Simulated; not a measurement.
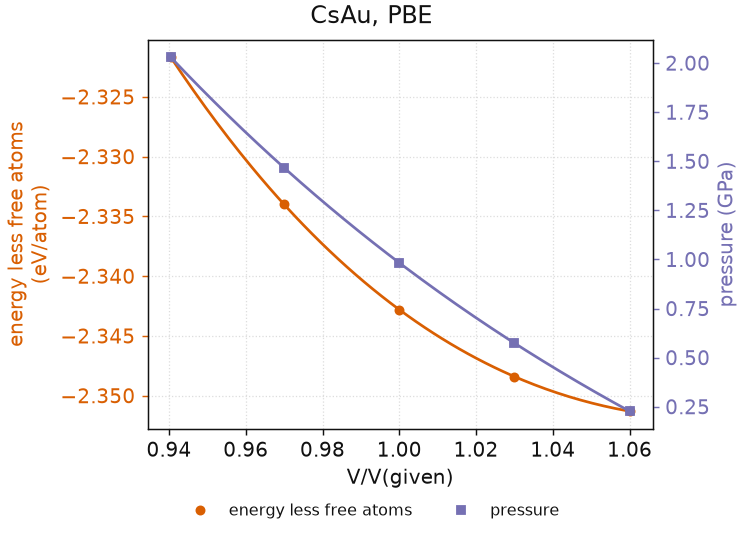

How it was computed, with an electronic-structure code: periodic Kohn-Sham DFT of a crystal at fixed atoms, scaled to the stated factor times the given cell; pressure positive in compression, energy less spherical unpolarised free atoms. Level: PBE, no spin-orbit coupling.

```
           setting              value
            method  all-electron LAPW
        relativity             scalar
            k mesh           10×10×10
       occupations        Fermi–Dirac
    smearing width            0.05 eV
basis error target     0.5 (meV/atom)
           nucleus           Gaussian
```

Cell as given: a = 4.258 Å, b = 4.258 Å, c = 4.258 Å, α = 90.00°, β = 90.00°, γ = 90.00°; 2 atoms.

Figure. Energy less free atoms and pressure against V/V(given) for CsAu, space group Pm-3m (No. 221).

V(given) is 38.60 Å³/atom.

The energy less free atoms falls from −2.3217 eV/atom at V/V(given) 0.941 to −2.3513 eV/atom at 1.060. The pressure falls from 2.029 GPa at V/V(given) 0.941 to 0.227 GPa at 1.060.

Caveats: no spin-orbit coupling on heavy atoms; the volumes run don't bracket the minimum of the energy, so any equilibrium value is extrapolated.

One of the inputs:
```
crystal:
  lattice:
    - [4.258, 0.0, 0.0]
    - [0.0, 4.258, 0.0]
    - [0.0, 0.0, 4.258]
  atoms:
    - { symbol: Cs, position: [0.5, 0.5, 0.5] }
    - { symbol: Au, position: [0.0, 0.0, 0.0] }
kpoints:
  mp_grid: { grid: [10, 10, 10] }
  band_path:
    path:
      - [0.0, 0.0, 0.0]
      - [0.0, 0.5, 0.0]
      - [0.5, 0.5, 0.0]
      - [0.0, 0.0, 0.0]
      - [0.5, 0.5, 0.5]
      - [0.0, 0.5, 0.0]
      - [0.5, 0.5, 0.5]
      - [0.5, 0.5, 0.0]
    npoints: 8
scf:
  occupations: { method: fermi_dirac, width: 0.05 }
hamiltonian:
  xc: pbe
  pseudopotentials: { kind: all_electron, lapw: { basis_error: 0.0005 } }
output:
  forces: true
  stress: true
  eigenvalues: true
  populations: true
  dos: { projected: true, de: 0.2, e_range: [-14, 8] }
```

Time and hardware: 5 timed runs behind this (inputs of 2 atoms) took 18 to 29 s of wall time each (median 21 s), on one thread (processor not recorded). The program was a development build.
